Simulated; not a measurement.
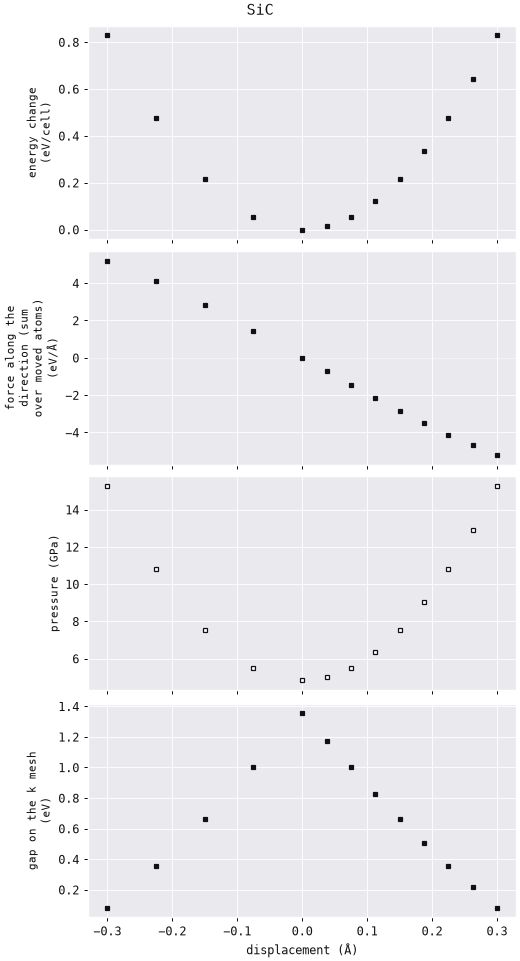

Plotted: energy change, force along the direction (sum over moved atoms), pressure and gap on the k mesh against displacement for SiC, space group F-43m (No. 216).

The given structure:
```
CELL_PARAMETERS angstrom
0.00000 2.17400 2.17400
2.17400 0.00000 2.17400
2.17400 2.17400 0.00000
ATOMIC_POSITIONS crystal
Si 0.00000 0.00000 0.00000
C 0.75000 0.75000 0.75000
```

How it was computed, with an electronic-structure code: all atoms of one element of a crystal moved along a line, all else fixed, by plane-wave density functional theory with PAW datasets, free energies less that of the undisturbed cell, pressure positive in compression; scalar-relativistic. Level: PBE, no spin polarisation.

```
       setting                              value
   wave cutoff                             420 eV
        k mesh                           12×12×12
   occupations                           Gaussian
smearing width                            0.05 eV
       k shift             (0, 0, 0) (mesh steps)
         start                           as given
 moved element                                  C
     direction  (0, 0, 1) (Cartesian unit vector)
```

The points at displacement −0.225, −0.075, 0.15 and 0.3 follow from computed ones by symmetry.

Is the given structure stable along this path?

Yes: the energy rises on both sides of the starting structure, which is therefore a minimum along this path.

How does the force along the direction (sum over moved atoms) vary with displacement?

It falls from 5.2 eV/Å at displacement −0.3000 Å to −5.2 eV/Å at 0.3000 Å, and changes sign near 0.000 Å.

Caveats: reference crystal is not relaxed.

Cost: 9 of the runs behind this (PBE single point; inputs of 2 atoms) took 2.1 to 4 s of wall time each (median 3.9 s), on one thread of Arm Neoverse V1 (where recorded). Some hosts were shared, and the program was a development build.
